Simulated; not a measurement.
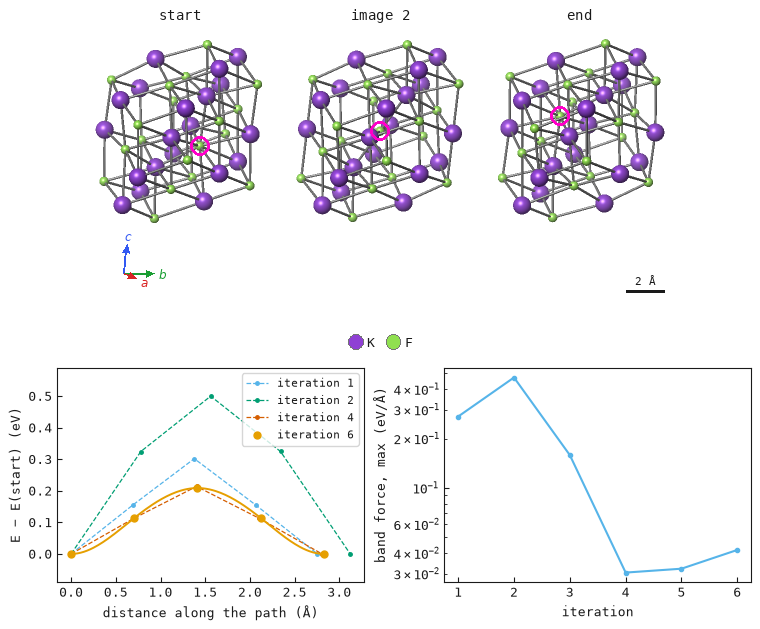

NEB run on a defect cell of composition K12F11 (cell charge +1) with an F vacancy (23 atoms in the cell). Images are numbered from 0 (start) to 4 (end). The plot follows the band through its iterations. Style: ball-and-stick. Shown: the atoms within 5.5 Å of the middle of the path, slightly off an axis. The moving atom is ringed, with any periodic copies. Bonds to atoms that aren't drawn are left out.

Theory: DFT PBE, scalar-relativistic, plane waves, PAW. Set-up: plane-wave cutoff 420 eV; k-point mesh 4 × 4 × 4; Gaussian smearing 0.05 eV; 3 movable images; climbing image from the first iteration; force threshold 0.05 eV/Å; iteration limit 60.

How did the profile develop, and is the result final?

Answer. The run is converged, with reservations. The band converged in 6 iterations. The largest component of the band force went from 0.27 to 0.042 eV/Å. The climbing image converged on the top of the path. Its curvatures weren't checked. The first iteration put the highest image at 0.302 eV. The two ends have the same energy, and the highest point, image 2, lies 0.209 eV above the start.

Limits of the set-up: the periodic images lie only 8.0 Å apart, so the values are limited by the cell's size; the cell is charged, on a uniform background, and energies carry no finite-size correction.

Cost: 14 min on 4 threads of Arm Neoverse V2, with other jobs on the host, peak memory 4.3 GiB.
